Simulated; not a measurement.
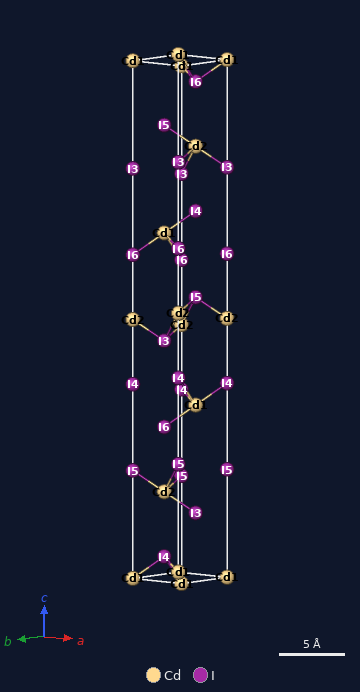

Reference structure: solid CdI₂ (built on the database structure type). A ball-and-stick model of the conventional cell (3 times the calculation's cell), seen from a free direction. Lengths and directions refer to the drawn axes.

Theory: DFT, r2SCAN, plane waves, PAW. (plane-wave cutoff 500 eV; k-point mesh 8 × 8 × 8; occupations fixed; no spin polarisation)

The variant: The cell is strained by +3.7 % along c and −5.0 % across it (volume −6.4 %) and the I atoms are displaced by 0.03 Å relative to the cell: I4 0.03 Å along +c. No relaxation follows.

Input file:
```yaml
crystal:
  lattice:
    - [2.018483573, 1.1653720342, 14.2772492951]
    - [-2.018483573, 1.1653720342, 14.2772492951]
    - [0.0, -2.3307440685, 14.2772492951]
  atoms:
    - { symbol: Cd, position: [0.0, 0.0, 0.0] }
    - { symbol: Cd, position: [0.5, 0.5, 0.5] }
    - { symbol: I, position: [0.7910306017, 0.7910306017, 0.7910306017] }
    - { symbol: I, position: [0.3756433511, 0.3756433511, 0.3756433511] }
    - { symbol: I, position: [0.2089693983, 0.2089693983, 0.2089693983] }
    - { symbol: I, position: [0.6243566489, 0.6243566489, 0.6243566489] }
kpoints:
  mp_grid: { grid: [8, 8, 8] }
  band_path:
    path:
      - [0.0, 0.0, 0.0]
      - [0.5, 0.5, 0.5]
      - [0.8280406722, 0.1719593278, 0.5]
      - [0.5, -0.1719593278, 0.1719593278]
      - [0.5, 0.0, 0.0]
      - [0.3359796639, -0.3359796639, 0.0]
      - [0.6640203361, 0.0, 0.3359796639]
      - [0.5, 0.0, 0.5]
      - [0.0, 0.5, 0.5]
    npoints: 1
hamiltonian:
  xc: r2scan
scf:
  occupations: { method: fixed }
  n_extra_bands: 5
output:
  forces: true
  stress: true
  eigenvalues: true
```

Run as
```bash
dft run input.yaml --threads 4 --pin off --max-ram 4608MiB --backend cpu --events-out ev --progress --plain --runs-dir out
```

What is the effect?

Answer. The energy rises by 48.1 meV per atom. The pressure goes from 0.8 to 3.2 GPa. The principal stresses (compression positive) are 0.9 GPa along c and 4.4 GPa across it. The forces stay under 0.01 eV/Å. The band gap: 2.72 eV before, 2.38 eV after. Among the bonded contacts that change: Cd–I 2.995 → 2.952 Å. The space group stays R-3m (No. 166).

The changed structure in the same view:

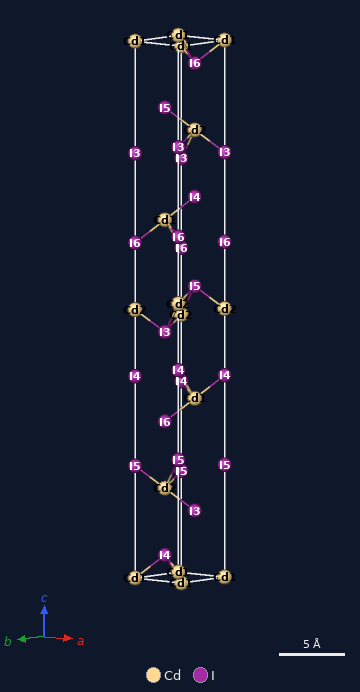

Run times: of two timed runs behind this (r2SCAN single point; inputs of 6 atoms), the shorter took 28 s of wall time and the longer 40 s, on 4 threads of Arm Neoverse V1. The hosts were shared, so the times are rough. The program was a development build.
